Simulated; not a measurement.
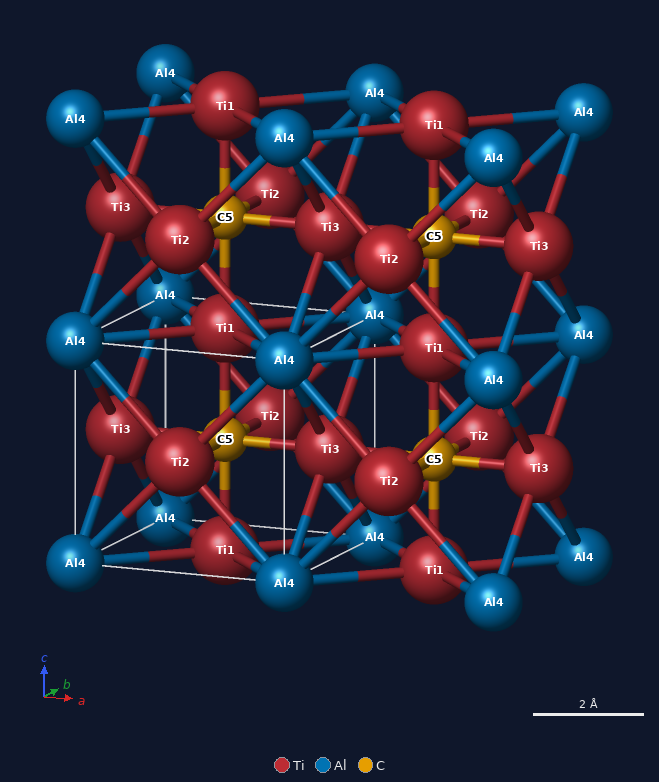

Fig. 1: The input geometry of the first run (ball-and-stick view of the cell of the calculation, repeated 2 × 1 × 2, seen slightly off an axis; atoms are numbered from 1 in the order of the input).

# Two runs on Ti₃AlC

System: Ti₃AlC (5 atoms in the cell).
Method of the first run: DFT PBE, scalar-relativistic, plane waves, PAW, no spin polarisation.

The structure derives from a Materials Project entry. Text and figures count atoms from 1; the logs count them from 0 in places.

**The input, the first run**
```yaml
crystal:
  lattice:
    - [4.16993733, 0.0, 0.0]
    - [0.0, 4.16993733, 0.0]
    - [0.0, 0.0, 4.16993733]
  atoms:
    - { symbol: Ti, position: [0.5, 0.5, 0.0] }
    - { symbol: Ti, position: [0.5, 0.0, 0.5] }
    - { symbol: Ti, position: [0.0, 0.5, 0.5] }
    - { symbol: Al, position: [0.0, 0.0, 0.0] }
    - { symbol: C, position: [0.5, 0.5, 0.5] }
basis:
  ecutwfc: 420
kpoints:
  mp_grid: { grid: [8, 8, 8] }
hamiltonian:
  xc: pbe
scf:
  occupations: { method: gaussian, width: 0.1 }
output:
  forces: true
  stress: true
  eigenvalues: true
relax:
  adjacent_minimum: "off"
  f_tol: 0.01
  max_steps: 60
  cell: { stress_tol: 0.05 }
```

Command:
```bash
dft run input.yaml --threads 1 --pin off --max-ram 2560MiB --backend cpu --events-out ev --progress --plain --runs-dir out
```

Hardware: 1 thread of Intel Xeon @ 2.70GHz, 189 GiB of memory available, shared host.

**Output, shortened to warnings, some set-up lines, iterations and results (the first run)**
```
Basis set: ecut = 420 eV, 1365 PW (Γ), exchange–correlation on 60×60×60 points (8 copies of the dense FFT grid, shifted against one another)
Symmetry: 48 space group operations
k-points: 35 of 512
Initial density: superposition of atomic densities (neutral atoms: chi_scale 0, normalization atom), corrected by the library's trained network
[...]
SCF iter   1: F=—  HF=-8290.483213 eV  |F-HF|=—  |Δ(HF+E_count)|=         —  Δρ=6.58e-3  dr2=4.86e-2  ethr=1.77e-3  ⟨swp⟩=4.8  Hψ=3918  notcnv=0
SCF iter   2: F=—  HF=-8290.473456 eV  |F-HF|=—  |Δ(HF+E_count)|=   9.76e-3  Δρ=2.27e-3  dr2=6.53e-3  ethr=1.13e-4  ⟨swp⟩=2.0  Hψ=1341  notcnv=0
SCF iter   3: F=—  HF=-8290.472118 eV  |F-HF|=—  |Δ(HF+E_count)|=   1.34e-3  Δρ=7.33e-4  dr2=6.72e-4  ethr=1.52e-5  ⟨swp⟩=2.0  Hψ=1108  notcnv=0  defer=1
SCF iter   4: F=—  HF=-8290.471970 eV  |F-HF|=—  |Δ(HF+E_count)|=   1.48e-4  Δρ=2.34e-4  dr2=6.22e-5  ethr=1.56e-6  ⟨swp⟩=2.0  Hψ=1160  notcnv=0  defer=1
SCF iter   5: F=—  HF=-8290.471768 eV  |F-HF|=—  |Δ(HF+E_count)|=   2.02e-4  Δρ=4.87e-5  dr2=1.42e-6  ethr=1.45e-7  ⟨swp⟩=2.0  Hψ=1224  notcnv=0  defer=1
[... 22 lines ...]
SCF iter   4: F=—  HF=-8290.473158 eV  |F-HF|=—  |Δ(HF+E_count)|=   1.31e-7  Δρ=9.00e-7  dr2=4.41e-10  ethr=2.07e-11  ⟨swp⟩=2.0  Hψ=1275  notcnv=0
SCF iter   5: F=—  HF=-8290.473158 eV  |F-HF|=—  |Δ(HF+E_count)|=  2.73e-11  Δρ=4.71e-7  dr2=1.04e-10  ethr=1.03e-12  ⟨swp⟩=2.0  Hψ=1127  notcnv=0
SCF iter   6: F=-8290.473158 eV  HF=-8290.473158 eV  |F-HF|=1.82e-12  |Δ(HF+E_count)|=  2.91e-11  Δρ=5.85e-8  dr2=3.34e-12  ethr=1.00e-12  ⟨swp⟩=4.0  Hψ=2867  notcnv=0
SCF 4 converged in 6 iterations: F = -8290.473158 eV  dr2 = 3.34e-12
relax step   4: F+E_penalty+E_count = -8290.47315801 eV  Δ(F+E_penalty+E_count) = -2.256e-4 eV  max|allowed force component| = 1.232e-29 eV/Å  Δτ_max = 0.0000 Å  P = +0.003 …
basis re-selected at this cell: Δ(F+E_penalty+E_count) = -2.256e-4 eV, ΔP = +0.005 GPa vs the last step (what re-selecting the basis moved, of the pressure what is left beyond the Pulay correction that the steps carried, after the strain that the cell walked since its last selection, with what the …
SCF converged after 6 iterations
Free energy (F): -8290.473158 eV
Harris-Foulkes:  -8290.473158 eV  (|F-HF|=1.82e-12)
Internal energy: -8290.457616 eV  (E = F + TS)
E sigma→0 (E₀):  -8290.465387 eV
Entropy (-TS):   -0.015542 eV (-3.108 meV/atom)
Fermi energy:    12.298488 eV
--- Per-component energies (eV) ---
  E_band       = -478.581328
  E_kinetic    = 931.185420
  E_local      = -3092.357368  (includes V_loc(G=0)·N_el)
  E_nonlocal   = 59.136501
  E_hartree    = 1301.053858
  E_xc         = -382.324233
  E_vxc        = -457.272759  (∫ρ·V_xc dr)
  E_paw        = -3708.470710  (= ΣΔE_a)
  E_vpaw       = -521.381190  (= ΣTr[D̂ρ^β])
  E_aug_tail   = 0.000409  (compensation charges beyond the density's cutoff)
  E_ewald      = -3398.681493
  E_smearing   = -0.015542  (= −TS)
  E_closure    = -0.000000  (closes the sum)
  Σ components = -8290.473158   (vs F -8290.473158, Δ=0.00e0)
--- Forces (eV/Å), atoms counted from 1 ---
  atom   1  Ti    -0.00000000     0.00000000     0.00000000
  atom   2  Ti     0.00000000    -0.00000000    -0.00000000
  atom   3  Ti     0.00000000     0.00000000    -0.00000000
  atom   4  Al    -0.00000000    -0.00000000     0.00000000
  atom   5  C      0.00000000    -0.00000000    -0.00000000
  max |Σ_I F_I| component: 1.73e-29 eV/Å
--- Stress (GPa, compression-positive) ---
        0.003175       0.000000      -0.000000
        0.000000       0.003175       0.000000
       -0.000000       0.000000       0.003175
  P = ⅓ Tr σ = 0.0032 GPa (0.032 kbar)
--- Relaxed structure (3 steps of the walk, 3 accepted, 1 SCFs on fresh bases) ---
  F+E_penalty+E_count = -8290.47315801 eV   max|allowed force component| = 1.232e-29 eV/Å   (the final SCF, on the basis selected at the relaxed cell)
  cell:  # Å, volume = 72.9759 Å³
    - [4.178879714801704, 5.7777898331617076e-34, 4.81482486096809e-35]
    - [5.7777898331617076e-34, 4.178879714801704, 0.0]
    - [4.81482486096809e-35, 0.0, 4.178879714801704]
  atoms:
    - { symbol: Ti, position: [0.5, 0.5, -3.0069052399106064e-38] }
[...]
```

The second run used a changed input.

**The two runs side by side**

| quantity | the first run | the second run |
| --- | --- | --- |
| outcome | converged | converged |
| free energy per atom (eV) | −1658.0946 | −1658.3461 |
| energy per atom, smearing taken to zero (eV) | −1658.0931 | −1658.3446 |
| gap on the mesh (eV) | 0.00 | 0.00 |
| pressure (GPa) | 0.00 | −0.01 |
| volume per atom (Å³) | 14.60 | 14.32 |
| largest force (eV/Å) | 0.000 | 0.000 |
| SCF iterations | 24 | 24 |
| irreducible k-points | 35 | 35 |
| wall time (shared host) | 23 s | 24 s |

Which change of the input explains these differences?

The change (lines with − go, lines with + come):
```diff
+  dispersion: d4
```

The total energies belong to different models, so their difference says nothing on which is more stable or more accurate. The volume per atom goes from 14.60 to 14.32 Å³. The number of SCF iterations is the same.

**Output, shortened to warnings, some set-up lines, iterations and results (the second run)**
```
Basis set: ecut = 420 eV, 1365 PW (Γ), exchange–correlation on 60×60×60 points (8 copies of the dense FFT grid, shifted against one another)
Symmetry: 48 space group operations
k-points: 35 of 512
Initial density: superposition of atomic densities (neutral atoms: chi_scale 0, normalization atom), corrected by the library's trained network
[...]
SCF iter   1: F=—  HF=-8291.736680 eV  |F-HF|=—  |Δ(HF+E_count)|=         —  Δρ=6.58e-3  dr2=4.86e-2  ethr=1.77e-3  ⟨swp⟩=4.8  Hψ=3918  notcnv=0
SCF iter   2: F=—  HF=-8291.726923 eV  |F-HF|=—  |Δ(HF+E_count)|=   9.76e-3  Δρ=2.27e-3  dr2=6.53e-3  ethr=1.13e-4  ⟨swp⟩=2.0  Hψ=1341  notcnv=0
SCF iter   3: F=—  HF=-8291.725585 eV  |F-HF|=—  |Δ(HF+E_count)|=   1.34e-3  Δρ=7.33e-4  dr2=6.72e-4  ethr=1.52e-5  ⟨swp⟩=2.0  Hψ=1108  notcnv=0  defer=1
SCF iter   4: F=—  HF=-8291.725437 eV  |F-HF|=—  |Δ(HF+E_count)|=   1.48e-4  Δρ=2.34e-4  dr2=6.22e-5  ethr=1.56e-6  ⟨swp⟩=2.0  Hψ=1160  notcnv=0  defer=1
SCF iter   5: F=—  HF=-8291.725235 eV  |F-HF|=—  |Δ(HF+E_count)|=   2.02e-4  Δρ=4.87e-5  dr2=1.42e-6  ethr=1.45e-7  ⟨swp⟩=2.0  Hψ=1224  notcnv=0  defer=1
[... 22 lines ...]
SCF iter   4: F=—  HF=-8291.730635 eV  |F-HF|=—  |Δ(HF+E_count)|=  9.46e-11  Δρ=7.25e-7  dr2=1.89e-10  ethr=7.18e-12  ⟨swp⟩=2.0  Hψ=1164  notcnv=0
SCF iter   5: F=-8291.730635 eV  HF=-8291.730635 eV  |F-HF|=7.28e-12  |Δ(HF+E_count)|=  3.64e-11  Δρ=2.24e-7  dr2=2.17e-11  ethr=1.00e-12  ⟨swp⟩=2.4  Hψ=1197  notcnv=0
SCF iter   6: F=-8291.730635 eV  HF=-8291.730635 eV  |F-HF|=3.64e-12  |Δ(HF+E_count)|=    0.00e0  Δρ=4.86e-8  dr2=8.42e-13  ethr=1.00e-12  ⟨swp⟩=2.5  Hψ=2806  notcnv=0
SCF 4 converged in 6 iterations: F = -8291.730635 eV  dr2 = 8.42e-13
relax step   4: F+E_penalty+E_count = -8291.73063534 eV  Δ(F+E_penalty+E_count) = +5.147e-4 eV  max|allowed force component| = 4.755e-30 eV/Å  Δτ_max = 0.0000 Å  P = -0.013 …
basis re-selected at this cell: Δ(F+E_penalty+E_count) = +5.147e-4 eV, ΔP = -0.007 GPa vs the last step (what re-selecting the basis moved, of the pressure what is left beyond the Pulay correction that the steps carried, after the strain that the cell walked since its last selection, with what the …
SCF converged after 6 iterations
Free energy (F): -8291.730635 eV
Harris-Foulkes:  -8291.730635 eV  (|F-HF|=3.64e-12)
Internal energy: -8291.715463 eV  (E = F + TS)
E sigma→0 (E₀):  -8291.723049 eV
Entropy (-TS):   -0.015172 eV (-3.034 meV/atom)
Fermi energy:    12.567014 eV
--- Per-component energies (eV) ---
  E_band       = -466.624549
  E_kinetic    = 933.634784
  E_local      = -3063.627139  (includes V_loc(G=0)·N_el)
  E_nonlocal   = 59.289801
  E_hartree    = 1292.109985
  E_xc         = -383.131875
  E_vxc        = -458.354642  (∫ρ·V_xc dr)
  E_paw        = -3708.758391  (= ΣΔE_a)
  E_vpaw       = -521.787626  (= ΣTr[D̂ρ^β])
  E_aug_tail   = 0.000346  (compensation charges beyond the density's cutoff)
  E_ewald      = -3419.963170
  E_disp       = -1.269805  (pairwise vdW)
  E_smearing   = -0.015172  (= −TS)
  E_closure    = -0.000000  (closes the sum)
  Σ components = -8291.730635   (vs F -8291.730635, Δ=0.00e0)
--- Forces (eV/Å), atoms counted from 1 ---
  atom   1  Ti     0.00000000     0.00000000     0.00000000
  atom   2  Ti    -0.00000000     0.00000000    -0.00000000
  atom   3  Ti    -0.00000000    -0.00000000    -0.00000000
  atom   4  Al     0.00000000    -0.00000000    -0.00000000
  atom   5  C      0.00000000    -0.00000000     0.00000000
  max |Σ_I F_I| component: 6.32e-30 eV/Å
--- Stress (GPa, compression-positive) ---
       -0.013206      -0.000000      -0.000000
       -0.000000      -0.013206      -0.000000
       -0.000000      -0.000000      -0.013206
  P = ⅓ Tr σ = -0.0132 GPa (-0.132 kbar)
--- Relaxed structure (3 steps of the walk, 3 accepted, 1 SCFs on fresh bases) ---
  F+E_penalty+E_count = -8291.73063534 eV   max|allowed force component| = 4.755e-30 eV/Å   (the final SCF, on the basis selected at the relaxed cell)
  cell:  # Å, volume = 71.6220 Å³
    - [4.152875466773468, -9.429032019395841e-35, -1.2839532962581572e-34]
    - [-9.429032019395841e-35, 4.152875466773468, 0.0]
    - [-1.2839532962581572e-34, 0.0, 4.152875466773468]
  atoms:
[...]
```
